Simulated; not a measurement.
## What a change does: single-point calculation on Al₂O₃

System: Al₂O₃ (10 atoms in the cell).
Method of run 1: Kohn-Sham DFT of a periodic cell, PBE, built-in PAW, no spin polarisation.

The structure derives from a Materials Project entry. Text and figures count atoms from 1; the logs count them from 0 in places.

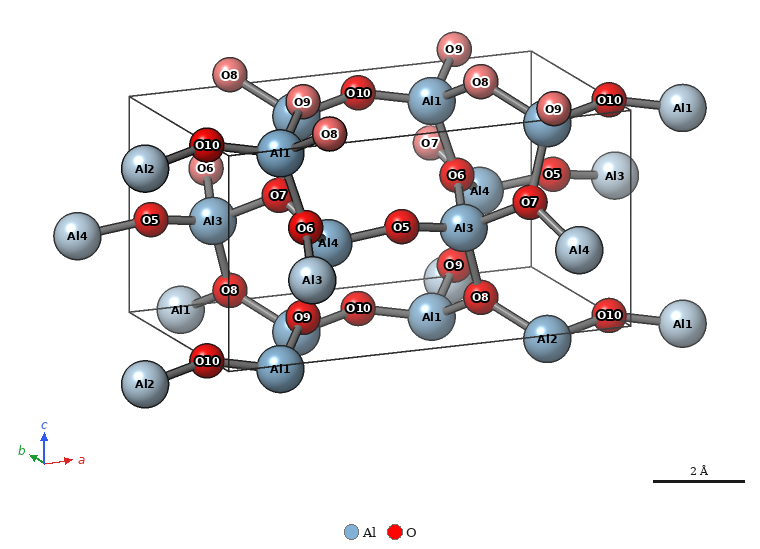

Fig. 1: The structure as given in the input (ball-and-stick view of the cell 2 times as large as that of the calculation, set on its symmetry axes, seen slightly off an axis; neighbours outside the cell are drawn fainter; atoms are numbered from 1 in the order of the input). An atom can appear more than once, as a periodic image.

Input file, run 1:
```yaml
crystal:
  lattice:
    - [4.83555843, -2.75216853, 0.0]
    - [4.83555843, 2.75216853, 0.0]
    - [0.0, 0.0, 4.92453293]
  atoms:
    - { symbol: Al, position: [0.00767102, 0.32863678, 0.93177223] }
    - { symbol: Al, position: [0.67136322, 0.99232898, 0.93177223] }
    - { symbol: Al, position: [0.32863678, 0.00767102, 0.43177223] }
    - { symbol: Al, position: [0.99232898, 0.67136322, 0.43177223] }
    - { symbol: O, position: [0.21910179, 0.78089821, 0.4891512] }
    - { symbol: O, position: [0.10106287, 0.34116399, 0.58752217] }
    - { symbol: O, position: [0.65883601, 0.89893713, 0.58752217] }
    - { symbol: O, position: [0.34116399, 0.10106287, 0.08752217] }
    - { symbol: O, position: [0.89893713, 0.65883601, 0.08752217] }
    - { symbol: O, position: [0.78089821, 0.21910179, 0.9891512] }
hamiltonian:
  xc: pbe
  pseudopotentials: { kind: paw }
kpoints:
  mp_grid: { grid: [3, 3, 3] }
scf:
  occupations: { method: fermi_dirac, width: 0.05 }
output:
  forces: true
  stress: true
  eigenvalues: true
```

Command:
```bash
dft run input.yaml --threads 4 --pin off --max-ram 11264MiB --backend cpu --events-out ev --progress --plain --runs-dir out
```

Hardware: 4 threads of Arm Neoverse V2, 24 GiB of memory available, shared host.

Output, shortened to warnings, some set-up lines, iterations and results (run 1):
```
Basis set: ecut = 420 eV, 2557 PW (Γ), exchange–correlation on 80×80×72 points (8 copies of the dense FFT grid, shifted against one another)
Symmetry: 4 space group operations
k-points: 8 of 27 (time reversal used)
Initial density: superposition of atomic densities (neutral atoms: chi_scale 0, normalization atom), corrected by the library's trained network
[...]
SCF iter   1: F=—  HF=-5569.101482 eV  |F-HF|=—  |Δ(HF+E_count)|=         —  Δρ=1.40e-3  dr2=1.56e-3  ethr=1.77e-3  ⟨swp⟩=6.6  Hψ=1386  notcnv=0  defer=4
SCF iter   2: F=—  HF=-5569.102997 eV  |F-HF|=—  |Δ(HF+E_count)|=   1.52e-3  Δρ=7.33e-4  dr2=5.53e-4  ethr=3.26e-6  ⟨swp⟩=2.0  Hψ=492  notcnv=0  defer=15
SCF iter   3: F=—  HF=-5569.103637 eV  |F-HF|=—  |Δ(HF+E_count)|=   6.39e-4  Δρ=3.62e-4  dr2=1.69e-4  ethr=1.15e-6  ⟨swp⟩=2.6  Hψ=410  notcnv=0  defer=4
SCF iter   4: F=—  HF=-5569.103938 eV  |F-HF|=—  |Δ(HF+E_count)|=   3.02e-4  Δρ=9.27e-5  dr2=9.32e-6  ethr=3.52e-7  ⟨swp⟩=2.0  Hψ=410  notcnv=0  defer=4
SCF iter   5: F=—  HF=-5569.103981 eV  |F-HF|=—  |Δ(HF+E_count)|=   4.27e-5  Δρ=1.84e-5  dr2=6.93e-7  ethr=1.94e-8  ⟨swp⟩=2.0  Hψ=394  notcnv=0  defer=4
SCF iter   6: F=—  HF=-5569.103982 eV  |F-HF|=—  |Δ(HF+E_count)|=   9.68e-7  Δρ=2.38e-5  dr2=5.39e-7  ethr=1.44e-9  ⟨swp⟩=2.0  Hψ=442  notcnv=0  defer=4
SCF iter   7: F=-5569.103982 eV  HF=-5569.103982 eV  |F-HF|=1.09e-8  |Δ(HF+E_count)|=   1.29e-7  Δρ=3.98e-6  dr2=1.62e-8  ethr=2.08e-10  ⟨swp⟩=6.1  Hψ=1209  notcnv=0
SCF 1 converged in 7 iterations: F = -5569.103982 eV  dr2 = 1.62e-8
SCF converged after 7 iterations
Free energy (F): -5569.103982 eV
Harris-Foulkes:  -5569.103982 eV  (|F-HF|=1.09e-8)
Internal energy: -5569.103982 eV  (E = F + TS)
E sigma→0 (E₀):  -5569.103982 eV
Fermi energy:    4.936540 eV
--- Per-component energies (eV) ---
  E_band       = -175.506280
  E_kinetic    = 1171.822201
  E_local      = -2956.775250  (includes V_loc(G=0)·N_el)
  E_nonlocal   = 328.679567
  E_hartree    = 1102.459644
  E_xc         = -608.088730
  E_vxc        = -688.774530  (∫ρ·V_xc dr)
  E_paw        = -2823.906631  (= ΣΔE_a)
  E_vpaw       = -235.396427  (= ΣTr[D̂ρ^β])
  E_aug_tail   = 0.015194  (compensation charges beyond the density's cutoff)
  E_ewald      = -1783.309977
  E_smearing   = -0.000000  (= −TS)
  E_closure    = 0.000000  (closes the sum)
  Σ components = -5569.103982   (vs F -5569.103982, Δ=0.00e0)
--- Forces (eV/Å), atoms counted from 1 ---
  atom   1  Al    -0.08094743     0.02572914    -0.02548430
  atom   2  Al     0.08094743     0.02572914    -0.02548430
  atom   3  Al    -0.08094743    -0.02572914    -0.02548430
  atom   4  Al     0.08094743    -0.02572914    -0.02548430
  atom   5  O      0.00000000    -0.13976286     0.09960185
  atom   6  O     -0.00151028     0.01101447    -0.02431510
  atom   7  O      0.00151028     0.01101447    -0.02431510
  atom   8  O     -0.00151028    -0.01101447    -0.02431510
  atom   9  O      0.00151028    -0.01101447    -0.02431510
  atom  10  O      0.00000000     0.13976286     0.09960185
  max |Σ_I F_I| component: 6.13e-6 eV/Å
--- Stress (GPa, compression-positive) ---
        4.613758       0.000000       0.000000
        0.000000       4.539357       0.000000
        0.000000       0.000000       4.691364
  P = ⅓ Tr σ = 4.6148 GPa (46.148 kbar)
```

For run 2 the input was changed thus:
```diff
-  mp_grid: { grid: [3, 3, 3] }
+  mp_grid: { grid: [6, 6, 6] }
+basis:
+  ecutwfc: "250 eV"
```

How does run 2 compare with run 1?

The free energy of run 2 is 1155.0 meV per atom higher, the joint effect of these numerical settings. The gap on the mesh goes from 4.35 to 4.19 eV. The pressure goes from 4.61 to 6.55 GPa. The largest force goes from 0.172 to 0.296 eV/Å. The SCF takes 8 iterations against 7. The irreducible k-points go from 8 to 52. The plane waves at Γ go from 2557 to 1187.

Output, shortened to warnings, some set-up lines, iterations and results (run 2):
```
Warning: basis.ecutwfc = 250 eV is below the records' recommended 420 eV, and the density's cutoff is lower with it unless basis.ecutrho_ratio is high enough to keep the records' density cutoff: compare with a run at a higher cutoff
Basis set: ecut = 250 eV, 1187 PW (Γ), exchange–correlation on 60×60×54 points (8 copies of the dense FFT grid, shifted against one another)
Symmetry: 4 space group operations
k-points: 52 of 216 (time reversal used)
Initial density: superposition of atomic densities (neutral atoms: chi_scale 0, normalization atom), corrected by the library's trained network
[...]
SCF iter   1: F=—  HF=-5557.761340 eV  |F-HF|=—  |Δ(HF+E_count)|=         —  Δρ=4.99e-2  dr2=1.02e0  ethr=1.77e-3  ⟨swp⟩=6.6  Hψ=9074  notcnv=0  defer=49
SCF iter   2: F=—  HF=-5557.520706 eV  |F-HF|=—  |Δ(HF+E_count)|=   2.41e-1  Δρ=1.70e-2  dr2=1.01e-1  ethr=1.77e-3  ⟨swp⟩=2.2  Hψ=3639  notcnv=0  defer=147
SCF iter   3: F=—  HF=-5557.544346 eV  |F-HF|=—  |Δ(HF+E_count)|=   2.36e-2  Δρ=8.68e-3  dr2=2.16e-2  ethr=2.11e-4  ⟨swp⟩=2.0  Hψ=1994  notcnv=0  defer=43
SCF iter   4: F=—  HF=-5557.554452 eV  |F-HF|=—  |Δ(HF+E_count)|=   1.01e-2  Δρ=3.59e-3  dr2=5.91e-3  ethr=4.51e-5  ⟨swp⟩=3.0  Hψ=3031  notcnv=0  defer=43
SCF iter   5: F=—  HF=-5557.554974 eV  |F-HF|=—  |Δ(HF+E_count)|=   5.22e-4  Δρ=6.52e-4  dr2=1.67e-4  ethr=1.23e-5  ⟨swp⟩=2.6  Hψ=2414  notcnv=0  defer=43
SCF iter   6: F=—  HF=-5557.555081 eV  |F-HF|=—  |Δ(HF+E_count)|=   1.07e-4  Δρ=9.15e-5  dr2=6.90e-6  ethr=3.49e-7  ⟨swp⟩=2.5  Hψ=2610  notcnv=0  defer=43
SCF iter   7: F=—  HF=-5557.554314 eV  |F-HF|=—  |Δ(HF+E_count)|=   7.66e-4  Δρ=1.33e-5  dr2=2.94e-7  ethr=1.44e-8  ⟨swp⟩=2.0  Hψ=2712  notcnv=0  defer=43
SCF iter   8: F=-5557.554315 eV  HF=-5557.554315 eV  |F-HF|=1.02e-8  |Δ(HF+E_count)|=   4.03e-7  Δρ=2.56e-6  dr2=8.10e-9  ethr=2.08e-10  ⟨swp⟩=8.4  Hψ=7268  notcnv=0
SCF 1 converged in 8 iterations: F = -5557.554315 eV  dr2 = 8.10e-9
SCF converged after 8 iterations
Free energy (F): -5557.554315 eV
Harris-Foulkes:  -5557.554315 eV  (|F-HF|=1.02e-8)
Internal energy: -5557.554315 eV  (E = F + TS)
E sigma→0 (E₀):  -5557.554315 eV
Fermi energy:    4.921774 eV
--- Per-component energies (eV) ---
  E_band       = -178.390850
  E_kinetic    = 1215.340941
  E_local      = -2937.444827  (includes V_loc(G=0)·N_el)
  E_nonlocal   = 287.206149
  E_hartree    = 1091.251528
  E_xc         = -621.521586
  E_vxc        = -706.125904  (∫ρ·V_xc dr)
  E_paw        = -2809.158381  (= ΣΔE_a)
  E_vpaw       = -219.951638  (= ΣTr[D̂ρ^β])
  E_aug_tail   = 0.081838  (compensation charges beyond the density's cutoff)
  E_ewald      = -1783.309977
  E_smearing   = -0.000000  (= −TS)
  E_closure    = -0.000000  (closes the sum)
  Σ components = -5557.554315   (vs F -5557.554315, Δ=0.00e0)
--- Forces (eV/Å), atoms counted from 1 ---
  atom   1  Al    -0.13336649     0.05379662    -0.04146699
  atom   2  Al     0.13336649     0.05379662    -0.04146699
  atom   3  Al    -0.13336649    -0.05379662    -0.04146699
  atom   4  Al     0.13336649    -0.05379662    -0.04146699
  atom   5  O      0.00000000    -0.18838881     0.22860207
  atom   6  O     -0.00400013     0.01347582    -0.07285253
  atom   7  O      0.00400013     0.01347582    -0.07285253
  atom   8  O     -0.00400013    -0.01347582    -0.07285253
  atom   9  O      0.00400013    -0.01347582    -0.07285253
  atom  10  O      0.00000000     0.18838881     0.22860207
  max |Σ_I F_I| component: 7.40e-5 eV/Å
--- Stress (GPa, compression-positive) ---
        6.855433       0.000000       0.000000
        0.000000       6.295545       0.000000
        0.000000       0.000000       6.487294
  P = ⅓ Tr σ = 6.5461 GPa (65.461 kbar)
```

The two runs side by side:

| quantity | run 1 | run 2 |
| --- | --- | --- |
| outcome | converged | converged |
| free energy per atom (eV) | −556.9104 | −555.7554 |
| gap on the mesh (eV) | 4.35 | 4.19 |
| pressure (GPa) | 4.61 | 6.55 |
| largest force (eV/Å) | 0.172 | 0.296 |
| SCF iterations | 7 | 8 |
| irreducible k-points | 8 | 52 |
| plane waves at Γ | 2557 | 1187 |
| wall time (shared host) | 0.96 s | 2.6 s |

For run 2: Warnings: the cutoff is below the recommended one.
